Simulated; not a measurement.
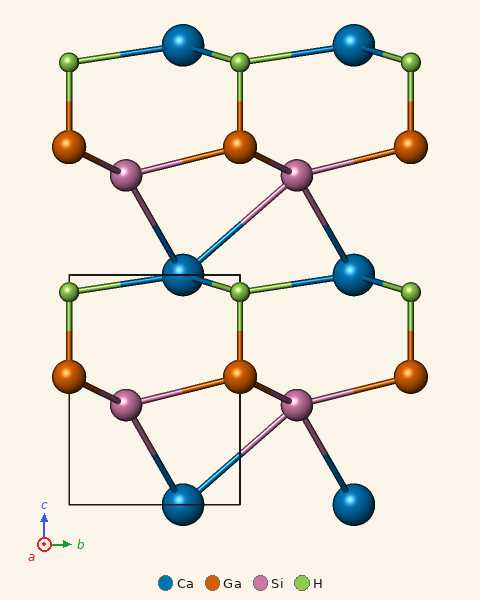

The picture looks along a close-packed row of the hexagonal mesh; c points upwards. Every atom sits on one of the three columns of the mesh; call them A, B, C in the order in which they first turn up. The sequence starts with the first layer at or above the cell's origin.

CaGaSiH (space group P3m1, No. 156): a calculation's input that goes back to an entry of the Crystallography Open Database (an earlier step may have relaxed or displaced it).

> Give the sequence of layers in one repeat, with element and column.

Ca(A) – Si(B) – Ga(C) – H(C) (four layers in 4.76 Å).

Heights of the layers:

```csv
layer,atoms (column),height (Å),to next (Å)
1,Ca(A),0.00,2.07
2,Si(B),2.07,0.59
3,Ga(C),2.65,1.75
4,H(C),4.41,0.36
```

The LDA single point behind this (4 atoms in its input) took 26 s of wall time on one thread (processor not recorded). The program was a development build.
